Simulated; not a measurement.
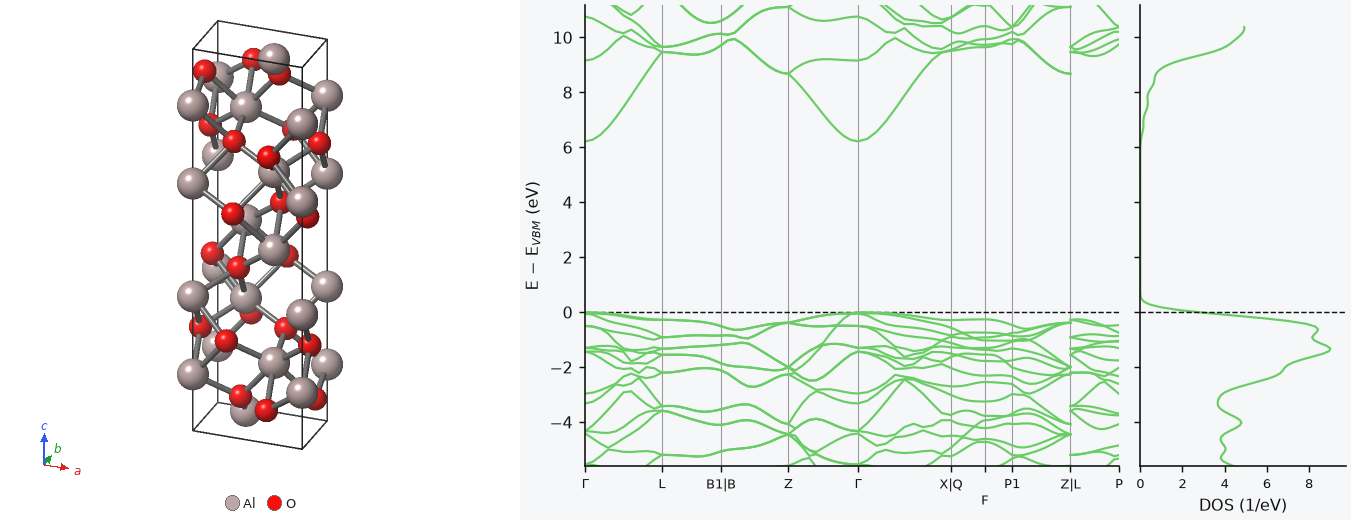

What does this figure show?

Band structure and density of states of corundum-type Al$_{2}$O$_{3}$, space group R-3c (No. 167), 10 atoms in the primitive cell (a = 4.760 Å, c = 12.996 Å (hexagonal axes)), beside the structure. Level of theory: PBE, built-in PAW, no spin polarisation, no spin-orbit coupling, 7×7×7 k mesh, 420 eV cutoff. Energies are counted from the top of the valence band. The DOS curve is built from the levels of the k mesh with Gaussians 0.55 eV wide, which also blur the band edges; ripples of that width can come from the mesh.

The material is gapped. The gap along this path is 6.22 eV and direct: both edges lie at Γ. The top valence level at Γ is a single band, not degenerate (spin aside). The next level lies only 0.04 eV lower. The top valence band spans 0.6 eV and the lowest conduction band 3.7 eV. The direct gaps are 10.22 eV at P, 9.74 eV at L and 9.90 eV at F.

LDA, GGA and most meta-GGA functionals understate gaps. The cell is at 7 GPa in this functional. In reduced coordinates of the cell that was run, L is (0.5, 0, 0), B1 is (0.5, 0.234, −0.234), B is (0.766, 0.5, 0.234), Z is (0.5, 0.5, 0.5), X is (0.367, 0, −0.367), Q is (0.633, 0.367, 0), F is (0.5, 0.5, 0), P1 is (0.633, 0.633, 0.234) and P is (0.766, 0.367, 0.367).

The PBE band structure behind this (10 atoms in its input) took 6.2 s on 4 threads of Intel Xeon at 2.7 GHz, with a peak memory of 0.5 GiB. Launch command: `dft run input.yaml --threads 4 --pin off --max-ram 11264MiB --backend cpu --events-out ev --progress --plain --runs-dir out`. The host was shared, so the time is rough. The program was a development build.
